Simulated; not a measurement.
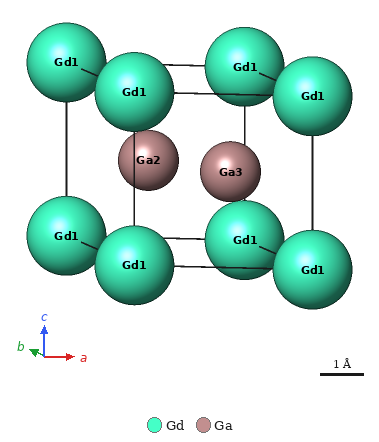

Figure 1. The structure (spheres-only view of the cell of the calculation, seen slightly off an axis; atoms are numbered from 1 in the order of the input). An atom can appear more than once, as a periodic image.

## What a change does: single-point calculation on GdGa2

System: GdGa2 (3 atoms in the cell).
Method of the first run: DFT, PBE, PAW with the program's default frozen-core files, scalar-relativistic, spin-polarised.

The structure derives from an entry of the Crystallography Open Database. Text and figures count atoms from 1; the logs count them from 0 in places.

## The input, the first run
```yaml
crystal:
  lattice:
    - [4.223, 0.0, 0.0]
    - [-2.1115, 3.6572252802, 0.0]
    - [0.0, 0.0, 4.137]
  atoms:
    - { symbol: Gd, position: [0.0, 0.0, 0.0], spin: 7.0 }
    - { symbol: Ga, position: [0.3333333333, 0.6666666667, 0.5] }
    - { symbol: Ga, position: [0.6666666667, 0.3333333333, 0.5] }
magnetization:
  spin_polarized: true
kpoints:
  mp_grid: { grid: [7, 7, 6] }
scf:
  occupations: { method: fermi_dirac, width: 0.03 }
hamiltonian:
  xc: pbe
  pseudopotentials: { kind: paw }
output:
  forces: true
  stress: true
  eigenvalues: true
  hubbard: { sites: [{ species: Gd, l: f }] }
  populations: true
```

Command:
```bash
dft run input.yaml --threads 2 --pin off --max-ram 6144MiB --backend cpu --events-out ev --progress --plain --runs-dir out
```

Hardware: 2 threads of AMD EPYC (Zen 5), 32 GiB of memory available, shared host.

## Output, shortened to warnings, some set-up lines, iterations and results (the first run)
```
Basis set: ecut = 420 eV, 1219 PW (Γ), exchange–correlation on 60×60×60 points (8 copies of the dense FFT grid, shifted against one another)
Symmetry: 24 space group operations
k-points: 32 of 294
Initial density: superposition of atomic densities (chi_scale 0.1, normalization cell, long waves kept (reshape's long-wave potential 0.00 eV rms))
[...]
SCF iter   1: F=—  HF=-16900.421442 eV  |F-HF|=—  |Δ(HF+E_count)|=         —  Δρ=2.99e-2 (↑2.53e-2 ↓2.99e-2)  dr2=1.29e0  dr2_m=1.03e-1  M=7.041 μB ∫|m|=7.076 μB  β_m=0.30  …
SCF iter   2: F=—  HF=-16900.133302 eV  |F-HF|=—  |Δ(HF+E_count)|=   2.88e-1  Δρ=2.17e-2 (↑1.52e-2 ↓2.17e-2)  dr2=5.05e-1  dr2_m=7.15e-2  M=7.058 μB ∫|m|=7.098 μB  β_m=0.50  …
SCF iter   3: F=—  HF=-16900.142612 eV  |F-HF|=—  |Δ(HF+E_count)|=   9.31e-3  Δρ=1.24e-2 (↑6.98e-3 ↓1.24e-2)  dr2=1.22e-1  dr2_m=2.74e-2  M=7.105 μB ∫|m|=7.157 μB  β_m=0.64  …
SCF iter   4: F=—  HF=-16900.220650 eV  |F-HF|=—  |Δ(HF+E_count)|=   7.80e-2  Δρ=4.53e-3 (↑2.39e-3 ↓4.53e-3)  dr2=3.22e-2  dr2_m=1.83e-3  M=7.172 μB ∫|m|=7.238 μB  β_m=0.82  …
SCF iter   5: F=—  HF=-16900.223851 eV  |F-HF|=—  |Δ(HF+E_count)|=   3.20e-3  Δρ=1.29e-3 (↑1.29e-3 ↓8.29e-4)  dr2=1.44e-3  dr2_m=1.62e-4  M=7.196 μB ∫|m|=7.269 μB  β_m=0.72  …
SCF iter   6: F=—  HF=-16900.222132 eV  |F-HF|=—  |Δ(HF+E_count)|=   1.72e-3  Δρ=3.62e-4 (↑3.11e-4 ↓3.62e-4)  dr2=3.48e-4  dr2_m=5.92e-6  M=7.200 μB ∫|m|=7.275 μB  β_m=0.76  …
SCF iter   7: F=—  HF=-16900.222303 eV  |F-HF|=—  |Δ(HF+E_count)|=   1.71e-4  Δρ=1.63e-4 (↑1.24e-4 ↓1.63e-4)  dr2=5.08e-5  dr2_m=1.56e-6  M=7.198 μB ∫|m|=7.274 μB  β_m=0.88  …
SCF iter   8: F=—  HF=-16900.222319 eV  |F-HF|=—  |Δ(HF+E_count)|=   1.59e-5  Δρ=4.64e-5 (↑4.37e-5 ↓4.64e-5)  dr2=7.74e-6  dr2_m=6.45e-8  M=7.198 μB ∫|m|=7.274 μB  β_m=0.94  …
SCF iter   9: F=—  HF=-16900.222318 eV  |F-HF|=—  |Δ(HF+E_count)|=   8.11e-7  Δρ=9.66e-6 (↑9.32e-6 ↓9.66e-6)  dr2=4.57e-7  dr2_m=3.91e-9  M=7.198 μB ∫|m|=7.274 μB  β_m=0.97  …
SCF iter  10: F=-16900.222318 eV  HF=-16900.222318 eV  |F-HF|=2.32e-8  |Δ(HF+E_count)|=   5.31e-8  Δρ=3.22e-6 (↑2.79e-6 ↓3.22e-6)  dr2=4.63e-8  dr2_m=1.05e-10  M=7.198 μB …
SCF 1 converged in 10 iterations: F = -16900.222318 eV  dr2 = 4.63e-8
SCF converged after 10 iterations
Magnetization: 7.1977 μB (25.5988 up, 18.4012 down)
Absolute magnetization: 7.2703 μB (∫|ρ↑−ρ↓|, with the PAW one-centre terms)
Spin contamination: 0.0233 ħ² per cell (⟨S²⟩ above its minimum at these occupations)
Per-site moments (μB) at R_I (Å): [(7.049415602630475, 1.3189211670482348), (-0.010627791136174814, 1.0057369520524815), (-0.010627791136174758, 1.0057369520524815)]
Free energy (F): -16900.222318 eV
Harris-Foulkes:  -16900.222318 eV  (|F-HF|=2.32e-8)
Internal energy: -16900.218228 eV  (E = F + TS)
E sigma→0 (E₀):  -16900.220273 eV
Entropy (-TS):   -0.004090 eV (-1.363 meV/atom)
Fermi energy:    11.947934 eV
--- Per-component energies (eV) ---
  E_band       = -42.904416
  E_kinetic    = 635.934271
  E_local      = -5591.635205  (includes V_loc(G=0)·N_el)
  E_nonlocal   = 1133.252973
  E_hartree    = 2534.294676
  E_xc         = -373.709229
  E_vxc        = -371.901436  (∫ρ·V_xc dr)
  E_paw        = -10421.781622  (= ΣΔE_a)
  E_vpaw       = -917.149708  (= ΣTr[D̂ρ^β])
  E_aug_tail   = -0.000217  (compensation charges beyond the density's cutoff)
  E_ewald      = -4816.573875
  E_smearing   = -0.004090  (= −TS)
  E_closure    = -0.000000  (closes the sum)
  Σ components = -16900.222318   (vs F -16900.222318, Δ=0.00e0)
--- Forces (eV/Å), atoms counted from 1 ---
  atom   1  Gd    -0.00000000    -0.00000000     0.00000000
  atom   2  Ga    -0.00000000     0.00000000     0.00000000
  atom   3  Ga     0.00000000    -0.00000000     0.00000000
  max |Σ_I F_I| component: 1.85e-17 eV/Å
--- Stress (GPa, compression-positive) ---
        1.307514      -0.000000       0.000000
       -0.000000       1.307514       0.000000
        0.000000       0.000000       1.136154
  P = ⅓ Tr σ = 1.2504 GPa (12.504 kbar)
--- Löwdin populations: 3 sites ---
  site symbol       q [e]    m [muB]
     0     Gd     17.3681     7.2308
     1     Ga     13.2964    -0.0169
     2     Ga     13.2964    -0.0169
  spilling = 0.000891 (of n_electrons = 44.000000)
--- Occupation matrices: 1 shell (Löwdin-built; ε = 2.00e-2, provisional) ---
  Gd0 f_4F: site group D6h (6/mmm)
  Gd0 f_4F up     Tr n = 6.9940  λ = 0.999 0.999 0.999 0.999 0.999 0.999 1.000  [7× z3 0.14 E1u(0.29)]
  Gd0 f_4F dn     Tr n = 0.1091  λ = 0.006 0.011 0.011 0.016 0.021 0.021 0.023  [7× z3 0.14 E1u(0.29)]
  Tr n, λ and their labels are of the run-group-symmetrised matrices; stabiliser: 24 of 48 elements of G0×{1,Θ} (closed), max defect 5.9e-15 at τ = 4.2e-3
```

For the second run the input was changed thus:
```diff
+  hubbard: { sites: [{ species: Gd, l: f, u_eff: 3 }] }
+  dos: { projected: true, de: 0.1, e_range: [-10, 8] }
```

Predict how the results change.

The total energies belong to different models, so their difference says nothing on which is more stable or more accurate. The net moment of the cell goes from 7.20 to 7.25 μB. The SCF takes 11 iterations against 10.

## Output, shortened to warnings, some set-up lines, iterations and results (the second run)
```
Basis set: ecut = 420 eV, 1219 PW (Γ), exchange–correlation on 60×60×60 points (8 copies of the dense FFT grid, shifted against one another)
Symmetry: 24 space group operations
k-points: 32 of 294
Initial density: superposition of atomic densities (chi_scale 0.1, normalization cell, long waves kept (reshape's long-wave potential 0.00 eV rms))
[...]
SCF iter   1: F=—  HF=-16899.893949 eV  |F-HF|=—  |Δ(HF+E_count)|=         —  Δρ=3.63e-2 (↑2.57e-2 ↓3.63e-2)  dr2=1.34e0  dr2_m=2.02e-1  M=7.151 μB ∫|m|=7.189 μB  β_m=0.30  …
SCF iter   2: F=—  HF=-16899.750203 eV  |F-HF|=—  |Δ(HF+E_count)|=   1.44e-1  Δρ=2.79e-2 (↑1.61e-2 ↓2.79e-2)  dr2=5.70e-1  dr2_m=1.45e-1  M=7.178 μB ∫|m|=7.225 μB  β_m=0.58  …
SCF iter   3: F=—  HF=-16900.065021 eV  |F-HF|=—  |Δ(HF+E_count)|=   3.15e-1  Δρ=1.36e-2 (↑6.96e-3 ↓1.36e-2)  dr2=1.46e-1  dr2_m=3.23e-2  M=7.236 μB ∫|m|=7.313 μB  β_m=0.64  …
SCF iter   4: F=—  HF=-16900.124976 eV  |F-HF|=—  |Δ(HF+E_count)|=   6.00e-2  Δρ=3.09e-3 (↑2.93e-3 ↓3.09e-3)  dr2=1.52e-2  dr2_m=1.17e-3  M=7.251 μB ∫|m|=7.352 μB  β_m=0.73  …
SCF iter   5: F=—  HF=-16900.127323 eV  |F-HF|=—  |Δ(HF+E_count)|=   2.35e-3  Δρ=1.75e-3 (↑8.55e-4 ↓1.75e-3)  dr2=5.08e-3  dr2_m=2.38e-4  M=7.249 μB ∫|m|=7.348 μB  β_m=0.81  …
SCF iter   6: F=—  HF=-16900.127191 eV  |F-HF|=—  |Δ(HF+E_count)|=   1.31e-4  Δρ=7.81e-4 (↑7.81e-4 ↓7.67e-4)  dr2=5.99e-4  dr2_m=2.06e-4  M=7.249 μB ∫|m|=7.351 μB  β_m=0.77  …
SCF iter   7: F=—  HF=-16900.127245 eV  |F-HF|=—  |Δ(HF+E_count)|=   5.37e-5  Δρ=2.45e-4 (↑1.61e-4 ↓2.45e-4)  dr2=7.27e-5  dr2_m=1.51e-6  M=7.250 μB ∫|m|=7.354 μB  β_m=0.89  …
SCF iter   8: F=—  HF=-16900.127266 eV  |F-HF|=—  |Δ(HF+E_count)|=   2.11e-5  Δρ=8.25e-5 (↑4.14e-5 ↓8.25e-5)  dr2=9.16e-6  dr2_m=7.01e-7  M=7.250 μB ∫|m|=7.354 μB  β_m=0.94  …
SCF iter   9: F=—  HF=-16900.127267 eV  |F-HF|=—  |Δ(HF+E_count)|=   1.19e-6  Δρ=2.42e-5 (↑8.25e-6 ↓2.42e-5)  dr2=7.49e-7  dr2_m=8.23e-8  M=7.250 μB ∫|m|=7.354 μB  β_m=0.97  …
SCF iter  10: F=—  HF=-16900.127268 eV  |F-HF|=—  |Δ(HF+E_count)|=   5.65e-7  Δρ=4.47e-6 (↑2.26e-6 ↓4.47e-6)  dr2=4.33e-8  dr2_m=1.41e-9  M=7.250 μB ∫|m|=7.354 μB  β_m=0.99  …
SCF iter  11: F=-16900.127268 eV  HF=-16900.127268 eV  |F-HF|=2.28e-9  |Δ(HF+E_count)|=   1.40e-8  Δρ=1.04e-6 (↑6.65e-7 ↓1.04e-6)  dr2=2.96e-9  dr2_m=4.55e-11  M=7.250 μB …
SCF 1 converged in 11 iterations: F = -16900.127268 eV  dr2 = 2.96e-9
the search or the solves at the SCF's close seem to have found levels that the self-consistency loop had missed (the run counts 1). By its estimate they hold under 1e-12 electrons; where the run keeps them, the occupations were computed again with them
SCF converged after 11 iterations
Magnetization: 7.2502 μB (25.6251 up, 18.3749 down)
Absolute magnetization: 7.3496 μB (∫|ρ↑−ρ↓|, with the PAW one-centre terms)
Spin contamination: 0.0177 ħ² per cell (⟨S²⟩ above its minimum at these occupations)
Per-site moments (μB) at R_I (Å): [(7.125888154896232, 1.3189211670482348), (-0.015184310250420685, 1.0057369520524815), (-0.015184310250420786, 1.0057369520524815)]
Free energy (F): -16900.127268 eV
Harris-Foulkes:  -16900.127268 eV  (|F-HF|=2.28e-9)
Internal energy: -16900.124564 eV  (E = F + TS)
E sigma→0 (E₀):  -16900.125916 eV
Entropy (-TS):   -0.002704 eV (-0.901 meV/atom)
Fermi energy:    12.000298 eV
--- Per-component energies (eV) ---
  E_band       = -57.125216
  E_kinetic    = 637.417747
  E_local      = -5586.433311  (includes V_loc(G=0)·N_el)
  E_nonlocal   = 1129.797747
  E_hartree    = 2530.194224
  E_xc         = -374.471785
  E_vxc        = -372.863676  (∫ρ·V_xc dr)
  E_hubbard    = 0.054242  (on-site DFT+U / exact-exchange correction)
  E_vhub       = -10.431466  (the Hubbard potential's part of the band-sum identity)
  E_paw        = -10420.109335  (= ΣΔE_a)
  E_vpaw       = -914.998517  (= ΣTr[D̂ρ^β])
  E_aug_tail   = -0.000217  (compensation charges beyond the density's cutoff)
  E_ewald      = -4816.573875
  E_smearing   = -0.002704  (= −TS)
  E_closure    = 0.000000  (closes the sum)
  Σ components = -16900.127268   (vs F -16900.127268, Δ=0.00e0)
--- Forces (eV/Å), atoms counted from 1 ---
  atom   1  Gd    -0.00000000     0.00000000     0.00000000
  atom   2  Ga     0.00000000     0.00000000     0.00000000
  atom   3  Ga     0.00000000    -0.00000000     0.00000000
  max |Σ_I F_I| component: 3.37e-29 eV/Å
--- Stress (GPa, compression-positive) ---
        1.129921       0.000000       0.000000
        0.000000       1.129921       0.000000
        0.000000       0.000000       1.132820
  P = ⅓ Tr σ = 1.1309 GPa (11.309 kbar)
Occupation matrices written to [file]
--- Löwdin populations: 3 sites ---
  site symbol       q [e]    m [muB]
     0     Gd     17.3574     7.3083
     1     Ga     13.3037    -0.0295
     2     Ga     13.3037    -0.0295
  spilling = 0.000802 (of n_electrons = 44.000000)
--- Occupation matrices: 1 shell (run DFT+U table (all-electron-ortho-atomic); ε = 3.70e-4) ---
  Gd0 f_4F: site group D6h (6/mmm)
  Gd0 f_4F up     Tr n = 6.9952  λ = 0.999 0.999 0.999 0.999 0.999 0.999 1.000  [7× z3 0.14 E1u(0.29)]
[...]
```

## The two runs side by side

| quantity | the first run | the second run |
| --- | --- | --- |
| outcome | converged | converged |
| free energy per atom (eV) | −5633.4074 | −5633.3758 |
| energy per atom, smearing taken to zero (eV) | −5633.4068 | −5633.3753 |
| net moment of the cell (μB) | 7.20 | 7.25 |
| absolute moment of the cell (μB) | 7.27 | 7.35 |
| pressure (GPa) | 1.25 | 1.13 |
| largest force (eV/Å) | 0.000 | 0.000 |
| SCF iterations | 10 | 11 |
| irreducible k-points | 32 | 32 |
| plane waves at Γ | 1219 | 1219 |
| wall time (shared host) | 2.1 s | 2.7 s |

For the second run: DFT+U on an f shell has many self-consistent states, and spin–orbit coupling is left out here.
